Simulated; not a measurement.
**PdPt: 6 runs along one coordinate**

System: PdPt (R-3m, 2 atoms in the cell).
Method: Kohn-Sham DFT of a periodic cell, PBEsol, built-in PAW, no spin polarisation.

The 6 runs differ only in the geometry, by an even scaling of the cell at fixed fractional positions. The structure derives from a Materials Project entry.

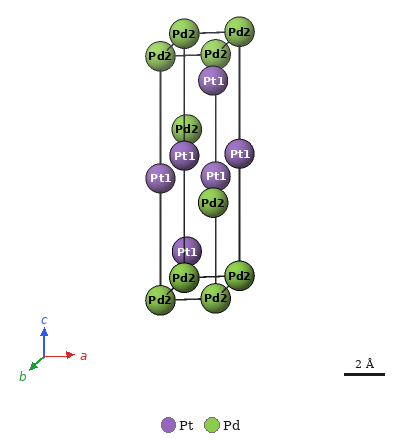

Figure 1. The structure of run 4 (spheres-only view of the cell 3 times as large as that of the calculation, set on its symmetry axes, seen at an oblique angle; atoms are numbered from 1 in the order of the input).

**Input of run 4**
```yaml
crystal:
  lattice:
    - [1.3925631628, 0.8039967169, 4.5905688534]
    - [-1.3925631628, 0.8039967169, 4.5905688534]
    - [0.0, -1.6079934338, 4.5905688534]
  atoms:
    - { symbol: Pt, position: [0.5, 0.5, 0.5] }
    - { symbol: Pd, position: [0.0, 0.0, 0.0] }
hamiltonian:
  xc: pbesol
  pseudopotentials: { kind: paw }
kpoints:
  mp_grid: { grid: [11, 11, 11] }
scf:
  occupations: { method: fermi_dirac, width: 0.05 }
output:
  forces: true
  stress: true
  eigenvalues: true
```

Command:
```bash
dft run input.yaml --threads 2 --pin off --max-ram 5632MiB --backend cpu --events-out ev --progress --plain --runs-dir out
```

Lattice vectors (Å) and fractional positions of run 4:
```
   1.392563    0.803997    4.590569
  -1.392563    0.803997    4.590569
   0.000000   -1.607993    4.590569
Pt  0.500000  0.500000  0.500000
Pd  0.000000  0.000000  0.000000
```

Run 3 differs from it as follows:
```diff
-    - [1.3925631628, 0.8039967169, 4.5905688534]
-    - [-1.3925631628, 0.8039967169, 4.5905688534]
-    - [0.0, -1.6079934338, 4.5905688534]
+    - [1.3834012978, 0.7987071117, 4.5603668681]
+    - [-1.3834012978, 0.7987071117, 4.5603668681]
+    - [0.0, -1.5974142234, 4.5603668681]
```

**Results, with one run withheld**

| run | volume per atom (Å³) | free energy per atom, from the lowest run given (meV) | pressure (GPa) |
| --- | --- | --- | --- |
| 1 | 14.210 | 15.98 | 10.12 |
| 2 | 14.814 | 0.00 | −1.16 |
| 3 | 15.117 | ? | ? |
| 4 | 15.419 | 21.45 | −9.81 |
| 5 | 15.721 | 43.35 | −13.32 |
| 6 | 16.024 | 71.43 | −16.37 |

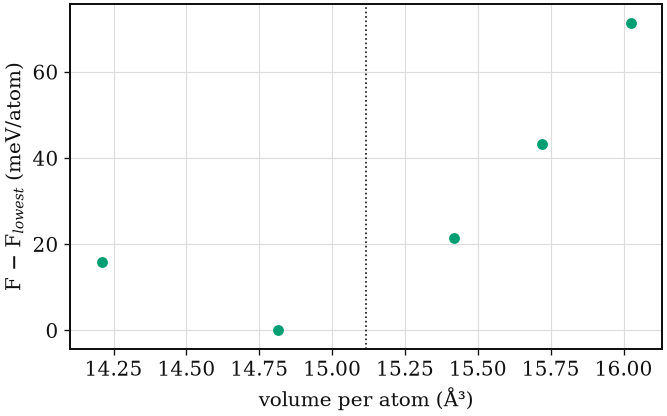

Figure 2. Free energy per atom of the runs given; the dotted line marks run 3.

Fit the runs given and predict run 3.

A cubic polynomial in V^(−2/3) (the Birch–Murnaghan form), fitted to the 5 runs given, misses them by at most 0.02 meV per atom. With x = V^(−2/3) − 0.16287 Å⁻², it reads F = 10.59 − 6245.2 x + 8.8231e+05 x² + 4.6255e+06 x³ (meV per atom). At run 3 it gives 6.68 meV per atom, and the run itself gives 6.65. The slope of the fit gives a pressure −dF/dV of −5.79 GPa there, and the run prints −5.78 GPa. The fit has its minimum at 14.743 Å³ per atom, where V d²F/dV² gives 249 GPa. Cell shape and fractional positions are held, so this is the stiffness under even scaling; the relaxed bulk modulus wasn't computed.

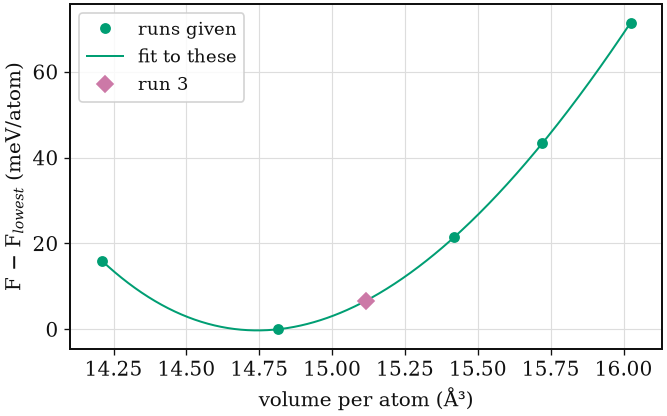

Figure 3. The fit and the withheld run.

**Output, shortened to warnings, some set-up lines, iterations and results (run 3)**
```
Basis set: ecut = 420 eV, 591 PW (Γ), FFT grids on a1−a3, a2−a3, a3, exchange–correlation on 40×40×72 points (8 copies of the dense FFT grid, shifted against one another)
Symmetry: 12 space group operations
k-points: 146 of 1331
Initial density: superposition of atomic densities (neutral atoms: chi_scale 0, normalization atom), corrected by the library's trained network
[...]
SCF iter   1: F=—  HF=-19290.553557 eV  |F-HF|=—  |Δ(HF+E_count)|=         —  Δρ=1.37e-2  dr2=5.68e-2  ethr=1.77e-3  ⟨swp⟩=5.7  Hψ=13295  notcnv=0
SCF iter   2: F=—  HF=-19290.545557 eV  |F-HF|=—  |Δ(HF+E_count)|=   8.00e-3  Δρ=5.44e-3  dr2=8.85e-3  ethr=1.58e-4  ⟨swp⟩=2.0  Hψ=4800  notcnv=0
SCF iter   3: F=—  HF=-19290.543749 eV  |F-HF|=—  |Δ(HF+E_count)|=   1.81e-3  Δρ=1.01e-3  dr2=2.66e-4  ethr=2.46e-5  ⟨swp⟩=2.3  Hψ=4336  notcnv=0
SCF iter   4: F=—  HF=-19290.543716 eV  |F-HF|=—  |Δ(HF+E_count)|=   3.26e-5  Δρ=2.19e-4  dr2=1.12e-5  ethr=7.38e-7  ⟨swp⟩=1.9  Hψ=4140  notcnv=0
SCF iter   5: F=—  HF=-19290.543715 eV  |F-HF|=—  |Δ(HF+E_count)|=   1.30e-6  Δρ=5.12e-5  dr2=7.66e-7  ethr=3.12e-8  ⟨swp⟩=1.0  Hψ=3222  notcnv=0
SCF iter   6: F=-19290.543715 eV  HF=-19290.543715 eV  |F-HF|=1.97e-8  |Δ(HF+E_count)|=   2.02e-8  Δρ=1.28e-5  dr2=4.58e-8  ethr=2.78e-10  ⟨swp⟩=4.5  Hψ=11429  notcnv=0
SCF 1 converged in 6 iterations: F = -19290.543715 eV  dr2 = 4.58e-8
SCF converged after 6 iterations
Free energy (F): -19290.543715 eV
Harris-Foulkes:  -19290.543715 eV  (|F-HF|=1.97e-8)
Internal energy: -19290.507903 eV  (E = F + TS)
E sigma→0 (E₀):  -19290.525809 eV
Entropy (-TS):   -0.035812 eV (-17.906 meV/atom)
Fermi energy:    21.015830 eV
--- Per-component energies (eV) ---
  E_band       = -283.100988
  E_kinetic    = 1149.732381
  E_local      = -3247.547487  (includes V_loc(G=0)·N_el)
  E_nonlocal   = 422.057525
  E_hartree    = 1263.009130
  E_xc         = -427.650722
  E_vxc        = -513.094133  (∫ρ·V_xc dr)
  E_paw        = -13000.919144  (= ΣΔE_a)
  E_vpaw       = -620.271400  (= ΣTr[D̂ρ^β])
  E_aug_tail   = 0.000395  (compensation charges beyond the density's cutoff)
  E_ewald      = -5449.779487
  E_core_change = 0.589505  (= ΣΔE_core)
  E_smearing   = -0.035812  (= −TS)
  E_closure    = -0.000000  (closes the sum)
  Σ components = -19290.543715   (vs F -19290.543715, Δ=0.00e0)
--- Forces (eV/Å), atoms counted from 1 ---
  atom   1  Pt    -0.00000000     0.00000000     0.00000000
  atom   2  Pd    -0.00000000     0.00000000     0.00000000
  max |Σ_I F_I| component: 7.89e-29 eV/Å
--- Stress (GPa, compression-positive) ---
       -5.251477       0.000000      -0.000000
        0.000000      -5.251477      -0.000000
        0.000000      -0.000000      -6.833187
  P = ⅓ Tr σ = -5.7787 GPa (-57.787 kbar)
```

Notes: Spin–orbit coupling is left out, which matters for Pt.
